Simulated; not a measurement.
**Run report: W₁₁S₂₄ (charge −1), single-point calculation (part 2 of 3)**

W₁₁S₂₄ (defect cell, 35 atoms in the cell, total charge −1); DFT PBE, scalar-relativistic, plane waves, PAW, spin-polarised; cutoff 420 eV, 2×2×2 k-mesh, Gaussian smearing of 0.05 eV, collinear spins. The structure derives from a Materials Project entry.

Output, continued
```
  k-point 0 ↑: bands = ["-69.3622", "-69.3621", "-69.3490", "-69.3482", "-69.3459", "-69.3451", "-69.3367", "-69.3339", "-68.0435", "-68.0302", "-68.0001", "-33.8252", "-33.8249", "-33.8224", "-33.8217", "-33.8191", "-33.8179", "-33.6437", "-33.6433", "-33.5864", "-33.5859", "-33.5823", "-33.5822", "-33.5763", "-33.5736", "-33.5723", "-33.5722", "-33.5691", "-33.5688", "-33.5643", "-33.5624", "-33.4911", "-33.4902", "-33.4881", "-33.4873", "-32.4948", "-32.4089", "-32.4053", "-32.2951", "-32.2539",
      "-32.2450", "-32.2147", "-32.1863", "-32.1575", "-10.2148", "-10.2140", "-8.5785", "-8.5779", "-8.2555", "-8.1142", "-8.1138", "-8.1121", "-8.1110", "-8.1109", "-8.1101", "-7.8253", "-7.8252", "-7.8235", "-7.8222", "-7.8216", "-7.8212", "-6.7686", "-6.3848", "-6.1964", "-5.9631", "-5.8579", "-5.5685", "-5.5465", "-1.9308", "-1.9300", "-1.9297", "-1.9292", "-1.9291", "-1.9281", "-1.7951", "-1.7929", "-0.5912", "-0.5906", "-0.5902", "-0.5898",
      "-0.5895", "-0.5888", "-0.0370", "0.0215", "0.0998", "0.1387", "0.1396", "0.1401", "0.1406", "0.1408", "0.1424", "0.8219", "1.1441", "1.1446", "1.1449", "1.1450", "1.1452", "1.1461", "1.3127", "1.3607", "1.4686", "1.7056", "1.7059", "1.7067", "1.7069", "2.0973", "2.1934", "2.2800", "2.3965", "2.4129", "2.4145", "2.4155", "2.4159", "2.4186", "2.4190", "2.4597", "2.7948", "2.9342", "2.9351", "2.9351",
      "2.9360", "3.2717", "3.2723", "3.2724", "3.2731", "3.2733", "3.2742", "3.4035", "3.5272", "3.6340", "3.6343", "3.6348", "3.6354", "3.6356", "3.6375", "3.9029", "4.0259", "4.0692", "4.1162", "4.1419", "4.2599", "4.5066", "4.6911", "5.3806", "5.4040", "5.4982", "5.5114", "6.0760", "6.1166", "6.7380", "7.0265", "7.4198", "7.4202", "7.4228", "7.4236", "7.4240", "7.4251", "7.4254", "7.4260", "7.4262",
      "7.4266", "7.5984", "7.5986", "7.5986", "7.5988", "7.6252", "7.8600", "7.8615", "7.8625", "7.8638", "7.8644", "7.8695", "8.1526", "8.5701", "8.5721", "8.5729", "8.5739", "8.5765", "8.5777", "8.7222", "8.9349", "9.0474", "9.2175", "9.2698", "9.2701", "9.2708"]
  k-point 1 ↑: bands = ["-69.3622", "-69.3621", "-69.3490", "-69.3482", "-69.3459", "-69.3451", "-69.3367", "-69.3339", "-68.0435", "-68.0302", "-68.0001", "-33.8252", "-33.8249", "-33.8224", "-33.8217", "-33.8191", "-33.8179", "-33.6437", "-33.6433", "-33.5864", "-33.5859", "-33.5823", "-33.5822", "-33.5763", "-33.5736", "-33.5723", "-33.5722", "-33.5691", "-33.5688", "-33.5643", "-33.5624", "-33.4911", "-33.4902", "-33.4881", "-33.4873", "-32.4948", "-32.4089", "-32.4053", "-32.2951", "-32.2539",
      "-32.2450", "-32.2147", "-32.1863", "-32.1575", "-10.2148", "-10.2140", "-8.5785", "-8.5779", "-8.2555", "-8.1142", "-8.1138", "-8.1121", "-8.1110", "-8.1109", "-8.1101", "-7.8253", "-7.8252", "-7.8235", "-7.8222", "-7.8216", "-7.8212", "-6.7686", "-6.3848", "-6.1964", "-5.9631", "-5.8579", "-5.5685", "-5.5465", "-1.9308", "-1.9300", "-1.9297", "-1.9292", "-1.9291", "-1.9281", "-1.7951", "-1.7929", "-0.5912", "-0.5906", "-0.5902", "-0.5898",
      "-0.5895", "-0.5888", "-0.0370", "0.0215", "0.0998", "0.1387", "0.1396", "0.1401", "0.1406", "0.1408", "0.1424", "0.8219", "1.1441", "1.1446", "1.1449", "1.1450", "1.1452", "1.1461", "1.3127", "1.3607", "1.4686", "1.7056", "1.7059", "1.7067", "1.7069", "2.0973", "2.1934", "2.2800", "2.3964", "2.4129", "2.4145", "2.4155", "2.4159", "2.4186", "2.4190", "2.4598", "2.7948", "2.9342", "2.9351", "2.9351",
      "2.9360", "3.2717", "3.2723", "3.2724", "3.2731", "3.2733", "3.2742", "3.4035", "3.5272", "3.6340", "3.6343", "3.6348", "3.6354", "3.6356", "3.6375", "3.9029", "4.0259", "4.0692", "4.1162", "4.1418", "4.2598", "4.5070", "4.6908", "5.3806", "5.4040", "5.4982", "5.5114", "6.0760", "6.1166", "6.7380", "7.0265", "7.4198", "7.4202", "7.4228", "7.4236", "7.4240", "7.4251", "7.4254", "7.4260", "7.4261",
      "7.4266", "7.5984", "7.5986", "7.5986", "7.5988", "7.6252", "7.8600", "7.8615", "7.8625", "7.8638", "7.8644", "7.8695", "8.1525", "8.5701", "8.5722", "8.5728", "8.5738", "8.5766", "8.5777", "8.7222", "8.9351", "9.0470", "9.2175", "9.2698", "9.2701", "9.2708"]
  k-point 2 ↑: bands = ["-69.3557", "-69.3553", "-69.3540", "-69.3536", "-69.3463", "-69.3456", "-69.3378", "-69.3350", "-68.0427", "-68.0301", "-68.0010", "-33.7632", "-33.7629", "-33.7566", "-33.7555", "-33.6603", "-33.6602", "-33.6600", "-33.6595", "-33.6335", "-33.6333", "-33.6311", "-33.6295", "-33.6159", "-33.6159", "-33.6101", "-33.6096", "-33.5844", "-33.5841", "-33.5779", "-33.5761", "-33.5315", "-33.5312", "-33.5242", "-33.5229", "-32.4457", "-32.3770", "-32.3642", "-32.2891", "-32.2742",
      "-32.2536", "-32.2416", "-32.2208", "-32.1999", "-9.2958", "-9.2952", "-9.2937", "-9.2927", "-8.2417", "-8.2413", "-8.2398", "-8.2391", "-8.1424", "-8.1417", "-8.1407", "-8.1398", "-7.8020", "-7.8016", "-7.7999", "-7.7991", "-7.7005", "-7.0074", "-6.5952", "-6.2248", "-6.1291", "-6.0875", "-5.7305", "-5.4680", "-1.1533", "-1.1526", "-1.1518", "-1.1509", "-0.9259", "-0.9244", "-0.9221", "-0.9211", "-0.6969", "-0.6963", "-0.6961", "-0.6951",
      "0.0571", "0.0578", "0.0583", "0.0593", "0.4043", "0.4053", "0.4072", "0.4081", "0.6089", "0.6937", "0.6945", "0.6960", "0.7297", "0.7400", "0.9928", "1.0008", "1.0024", "1.0037", "1.0506", "1.2442", "1.2458", "1.2472", "1.2478", "1.2955", "1.3669", "1.4775", "1.7913", "1.8673", "1.8681", "1.8711", "1.8722", "2.2555", "2.4373", "2.5161", "2.5424", "2.5431", "2.5449", "2.5461", "2.6177", "2.6286",
      "2.6328", "2.6354", "2.7229", "2.8408", "2.8549", "2.8868", "2.8996", "2.9203", "2.9840", "3.3256", "3.3786", "3.4824", "3.6019", "3.7056", "3.7059", "3.7096", "3.7109", "3.9601", "3.9611", "3.9619", "3.9627", "4.2983", "4.4160", "4.5448", "4.8575", "5.1645", "5.3659", "5.4494", "6.1020", "6.8225", "6.8488", "6.8624", "6.8690", "6.9465", "6.9820", "6.9851", "6.9864", "7.0206", "7.1027", "7.1035",
      "7.1049", "7.1057", "7.1383", "7.2610", "7.6952", "7.7136", "7.7213", "7.7250", "7.8431", "7.8436", "7.8466", "7.8481", "7.9595", "7.9769", "7.9795", "7.9819", "8.2225", "8.5503", "8.6486", "8.6488", "8.6524", "8.6531", "8.8249", "9.1365", "9.2436", "9.3994"]
  k-point 7 ↓: bands = ["-69.3566", "-69.3553", "-69.3544", "-69.3507", "-69.3482", "-69.3455", "-69.3375", "-69.3350", "-68.0416", "-68.0317", "-68.0006", "-33.7644", "-33.7634", "-33.7589", "-33.7574", "-33.6635", "-33.6600", "-33.6561", "-33.6542", "-33.6367", "-33.6332", "-33.6261", "-33.6251", "-33.6163", "-33.6134", "-33.6127", "-33.6094", "-33.5850", "-33.5823", "-33.5776", "-33.5773", "-33.5327", "-33.5318", "-33.5269", "-33.5248", "-32.4392", "-32.3717", "-32.3615", "-32.2940", "-32.2828",
      "-32.2634", "-32.2604", "-32.2171", "-32.1760", "-9.2960", "-9.2948", "-9.2935", "-9.2931", "-8.2423", "-8.2408", "-8.2396", "-8.2391", "-8.1429", "-8.1416", "-8.1402", "-8.1398", "-7.8025", "-7.8011", "-7.7998", "-7.7995", "-7.6472", "-7.1180", "-6.5758", "-6.2906", "-6.0446", "-6.0287", "-5.7259", "-5.5097", "-1.1535", "-1.1519", "-1.1516", "-1.1516", "-0.9256", "-0.9250", "-0.9227", "-0.9219", "-0.6975", "-0.6957", "-0.6954", "-0.6954",
      "0.0572", "0.0580", "0.0589", "0.0596", "0.4053", "0.4058", "0.4074", "0.4076", "0.6241", "0.6925", "0.6963", "0.6965", "0.7414", "0.7943", "0.9983", "1.0009", "1.0024", "1.0037", "1.0954", "1.2280", "1.2454", "1.2475", "1.2478", "1.2510", "1.3209", "1.4701", "1.7469", "1.8675", "1.8686", "1.8702", "1.8707", "2.2639", "2.3848", "2.4247", "2.5421", "2.5432", "2.5451", "2.5461", "2.6199", "2.6283",
      "2.6317", "2.6343", "2.7684", "2.8525", "2.8674", "2.8861", "2.8909", "2.9256", "3.0327", "3.1721", "3.4168", "3.5823", "3.6653", "3.7062", "3.7071", "3.7081", "3.7122", "3.9600", "3.9615", "3.9629", "3.9636", "4.2807", "4.3778", "4.6113", "4.7916", "5.0842", "5.2885", "5.6602", "6.3088", "6.7964", "6.8434", "6.8555", "6.8655", "6.9186", "6.9749", "6.9863", "6.9873", "6.9952", "7.0251", "7.1019",
      "7.1033", "7.1062", "7.1065", "7.1819", "7.6962", "7.7140", "7.7213", "7.7224", "7.8424", "7.8427", "7.8459", "7.8471", "7.9655", "7.9763", "7.9790", "7.9825", "8.3482", "8.6069", "8.6480", "8.6491", "8.6515", "8.6519", "8.8161", "9.0339", "9.3035", "9.3745"]
--- Löwdin populations: 35 sites ---
  site symbol       q [e]    m [muB]
     0      W     13.4172    -0.0000
     1      W     13.4084    -0.0000
     2      W     13.4097    -0.0000
     3      W     13.5474     0.0000
     4      W     13.5468     0.0000
     5      W     13.5489     0.0000
     6      W     13.5459     0.0000
     7      W     13.5471     0.0000
     8      W     13.5470     0.0000
     9      W     13.5490     0.0000
    10      W     13.5459     0.0000
    11      S      6.1643     0.0000
    12      S      6.1646     0.0000
    13      S      6.1650     0.0000
    14      S      6.1634     0.0000
    15      S      6.0948     0.0000
    16      S      6.0956     0.0000
    17      S      6.0934     0.0000
    18      S      6.0970     0.0000
    19      S      6.1682     0.0000
    20      S      6.1807     0.0000
    21      S      6.2026     0.0000
    22      S      6.2396     0.0000
    23      S      6.0948     0.0000
    24      S      6.0947     0.0000
    25      S      6.0966     0.0000
    26      S      6.0934     0.0000
    27      S      6.1641     0.0000
    28      S      6.1648     0.0000
    29      S      6.1632     0.0000
    30      S      6.1651     0.0000
    31      S      6.1834     0.0000
    32      S      6.1674     0.0000
    33      S      6.2040     0.0000
    34      S      6.2267     0.0000
  spilling = 0.009161 (of n_electrons = 299.000000)
--- Bader charges: 35 sites ---
  site symbol  charge [e]  shift [e]    m [muB]
     0      W      1.5011     0.0048     0.0000
     1      W      1.5264     0.0049     0.0000
     2      W      1.5203     0.0049     0.0000
     3      W      1.3553     0.0048     0.0000
     4      W      1.3548     0.0048     0.0000
     5      W      1.3532     0.0048     0.0000
     6      W      1.3565     0.0048     0.0000
     7      W      1.3542     0.0048     0.0000
     8      W      1.3560     0.0048     0.0000
     9      W      1.3527     0.0048     0.0000
    10      W      1.3566     0.0048     0.0000
    11      S     -0.7366     0.0024     0.0000
    12      S     -0.7374     0.0024     0.0000
    13      S     -0.7374     0.0024     0.0000
    14      S     -0.7366     0.0024     0.0000
    15      S     -0.6713     0.0024     0.0000
    16      S     -0.6723     0.0024     0.0000
    17      S     -0.6711     0.0024     0.0000
    18      S     -0.6730     0.0024     0.0000
    19      S     -0.5811     0.0018     0.0000
    20      S     -0.7341     0.0018     0.0000
    21      S     -0.6197     0.0019     0.0000
    22      S     -0.6254     0.0018     0.0001
    23      S     -0.6711     0.0024     0.0000
    24      S     -0.6718     0.0024     0.0000
    25      S     -0.6727     0.0024     0.0000
    26      S     -0.6711     0.0024     0.0000
    27      S     -0.7366     0.0024     0.0000
    28      S     -0.7374     0.0024     0.0000
    29      S     -0.7364     0.0024     0.0000
    30      S     -0.7375     0.0024     0.0000
    31      S     -0.7360     0.0018     0.0000
    32      S     -0.5789     0.0018     0.0000
    33      S     -0.6237     0.0020     0.0000
    34      S     -0.6177     0.0018     0.0000
  estimated error of the sums over rays = 7.8e-4 e
```

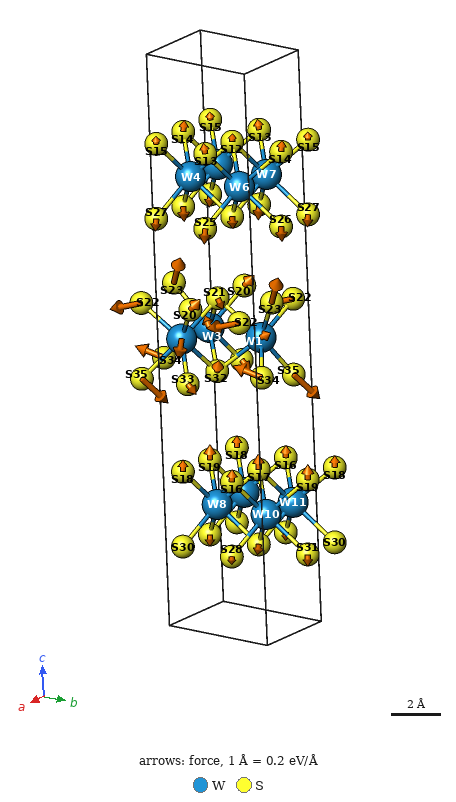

Figure 1. Forces on the atoms as orange arrows (ball-and-stick view of the cell of the calculation, with the vacuum cut short, seen slightly off an axis; bonded neighbours outside the cell are drawn too; atoms are numbered from 1 in the order of the input). The largest act on S35 (0.34 eV/Å); S23 (0.33 eV/Å); S22 (0.32 eV/Å); S34 (0.27 eV/Å), among others. 

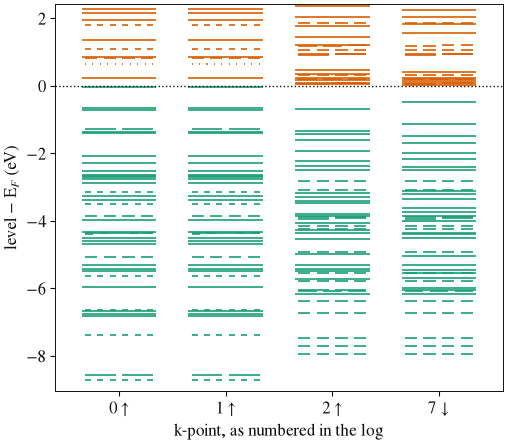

Figure 2. Kohn–Sham levels near the Fermi level (dotted) at the few k-points that the log prints; levels within 0.02 eV of each other stand side by side. The system is metallic on the full mesh.

The run was set up as follows.

The input
```yaml
crystal:
  lattice:
    - [-3.182954, -5.513038, 0.0]
    - [3.182954, -5.513038, 0.0]
    - [-1.591477, -2.756519, 28.532218]
  atoms:
    - { symbol: W, position: [0.328578844, 0.6830492152, 0.6592448385] }
    - { symbol: W, position: [0.8466386955, 0.1581992298, 0.6601235607] }
    - { symbol: W, position: [0.3338473372, 0.1568769455, 0.658876977] }
    - { symbol: W, position: [0.8763112281, 0.3343060043, 0.9097075408] }
    - { symbol: W, position: [0.376347373, 0.334267214, 0.9097188727] }
    - { symbol: W, position: [0.8763114158, 0.8342489423, 0.9097084906] }
    - { symbol: W, position: [0.3763485544, 0.8342670564, 0.9097018569] }
    - { symbol: W, position: [0.6301546376, 0.3331272353, 0.4097708059] }
    - { symbol: W, position: [0.1301578521, 0.3331473856, 0.4097832694] }
    - { symbol: W, position: [0.630209278, 0.83310729, 0.4097802472] }
    - { symbol: W, position: [0.1301598737, 0.833120433, 0.4097873605] }
    - { symbol: S, position: [0.6821363041, 0.6676117508, 0.9647234538] }
    - { symbol: S, position: [0.1821543708, 0.6676247676, 0.9647177028] }
    - { symbol: S, position: [0.6821885375, 0.167591328, 0.9647179437] }
    - { symbol: S, position: [0.1821608735, 0.1675963119, 0.964719035] }
    - { symbol: S, position: [0.9359840739, 0.6664540964, 0.4648022894] }
    - { symbol: S, position: [0.4360467484, 0.6664507468, 0.4647828377] }
    - { symbol: S, position: [0.9359639547, 0.166497608, 0.4647727391] }
    - { symbol: S, position: [0.436016862, 0.1664242924, 0.4647907515] }
    - { symbol: S, position: [0.9652159033, 0.3273248131, 0.7132608278], spin: 0.2 }
    - { symbol: S, position: [0.4715001436, 0.3342025624, 0.7129471791] }
    - { symbol: S, position: [0.953699831, 0.8181275123, 0.7076862291], spin: 0.2 }
    - { symbol: S, position: [0.4161235406, 0.8582439119, 0.7200665047], spin: 0.2 }
    - { symbol: S, position: [0.7371910019, 0.6675984963, 0.8546897596] }
    - { symbol: S, position: [0.237135145, 0.6675877454, 0.8547130993] }
    - { symbol: S, position: [0.7371848044, 0.1675791901, 0.85470063] }
    - { symbol: S, position: [0.2371510204, 0.1676507375, 0.8547191553] }
    - { symbol: S, position: [0.9910276099, 0.6664588608, 0.3547663627] }
    - { symbol: S, position: [0.4909940913, 0.6664815325, 0.3547695268] }
    - { symbol: S, position: [0.9910164024, 0.1664511022, 0.3547680879] }
    - { symbol: S, position: [0.4909901423, 0.1664468626, 0.3547693201] }
    - { symbol: S, position: [0.5326083668, 0.3331975073, 0.6058524512] }
    - { symbol: S, position: [0.0502628338, 0.3179182606, 0.604549328], spin: 0.2 }
    - { symbol: S, position: [0.5728002419, 0.813590638, 0.6118405549], spin: 0.2 }
    - { symbol: S, position: [0.0638464897, 0.8551640786, 0.5993285597], spin: 0.2 }
magnetization:
  spin_polarized: true
total_charge: -1
basis:
  ecutwfc: 420
  fft_grid_basis: typed
kpoints:
  mp_grid: { grid: [2, 2, 2] }
hamiltonian:
  xc: pbe
  pseudopotentials: { kind: paw }
scf:
  occupations: { method: gaussian, width: 0.05 }
output:
  forces: true
  stress: false
  eigenvalues: true
  bader: true
  write_density: true
  volumetric_format: npy
  populations: true
```

Launch command:
```bash
dft run input.yaml --threads 4 --pin off --max-ram 10240MiB --backend cpu --events-out ev --progress --plain --runs-dir out
```

Key numbers

```json
{"quantity": "outcome", "value": "converged"}
{"quantity": "electrons treated", "value": "299"}
{"quantity": "free energy", "value": "−135900.8808 eV"}
{"quantity": "Fermi energy", "value": "6.781 eV"}
{"quantity": "gap on the k-point mesh", "value": "none (metallic)"}
{"quantity": "net moment of the cell", "value": "0.00 μB"}
{"quantity": "integrated absolute moment", "value": "0.00 μB"}
{"quantity": "largest force (length of the vector)", "value": "0.343 eV/Å"}
{"quantity": "hardware", "value": "4 threads of Arm Neoverse V1, 24 GiB of memory available, shared host"}
{"quantity": "wall time", "value": "4.1 min (CPU time 16 min)"}
{"quantity": "peak memory", "value": "5 GiB"}
```
